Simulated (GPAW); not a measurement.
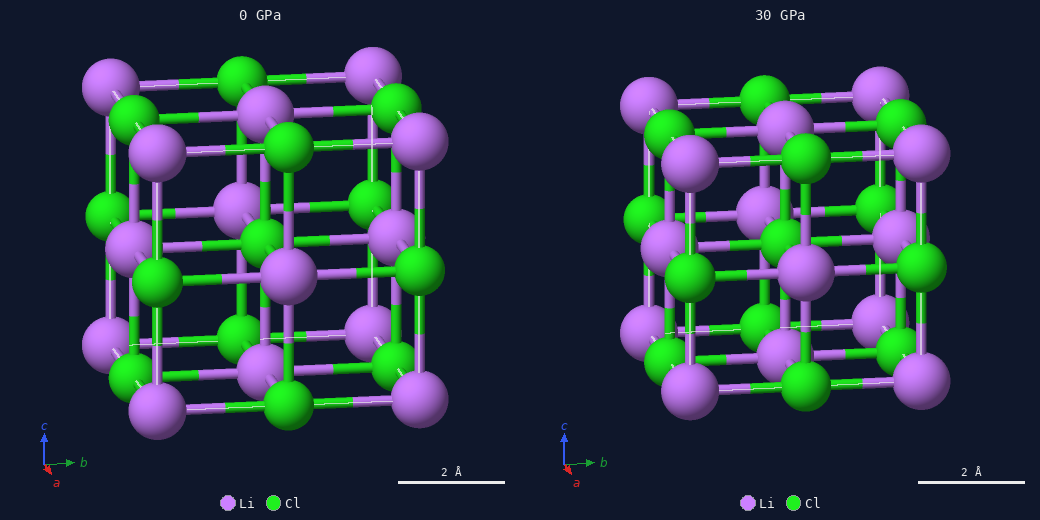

LiCl, rock salt (NaCl type), space group Fm-3m (No. 225), relaxed (cell and atoms) under a series of hydrostatic pressures; the conventional cell is drawn at the lowest and the highest, to one scale (sticks follow a distance rule). The start was a structure as deposited in the Crystallography Open Database.

Alike in all runs: GPAW 26.7.0; functional PBEsol; potentials PAW data sets generated in the run's folder for this functional; cutoff 800 eV; k mesh 9 × 9 × 9 on the run's cell of 2 atoms; occupations fermi-dirac, width 0.05 eV; no spin polarisation; no spin-orbit coupling.

| pressure (GPa) | volume (Å³/atom) | a (Å) |
| --- | --- | --- |
| 0.1 | 16.249 | 5.066 |
| 2.0 | ? | ? |
| 4.8 | 14.594 | 4.888 |
| 10.0 | 13.476 | 4.759 |
| 20.0 | 12.080 | 4.589 |
| 30.0 | 11.168 | 4.470 |

What equation of state do the given rows imply, and what volume does it predict for the missing row?

The fit gives V0 = 16.27 Å³/atom, B0 = 35 GPa and B0′ = 4.3, which puts the volume at 2.0 GPa at 15.48 Å³/atom. The run gave volume 15.475 Å³/atom; a 4.984 Å.

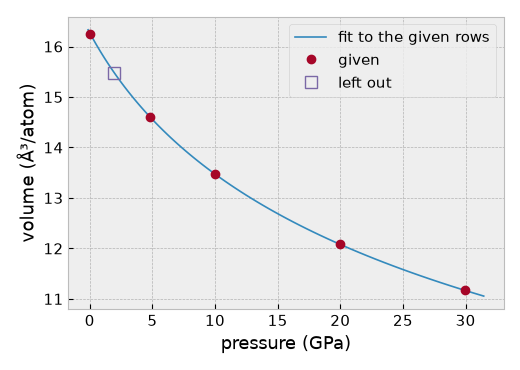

Volume against pressure, with the fit. The structure was kept in its own symmetry, so a change to another phase within this range wouldn't be seen. The gaps aren't listed, since this mesh can miss the band edges.

Caveat: later steps reuse the first step's grids.

Timing: 6 timed runs behind this (PBEsol cell relaxation; inputs of 2 atoms) took 35 to 59 s of wall time each (median 52 s), on one thread of Arm Neoverse V1. The hosts were shared with other jobs, which can slow a run.
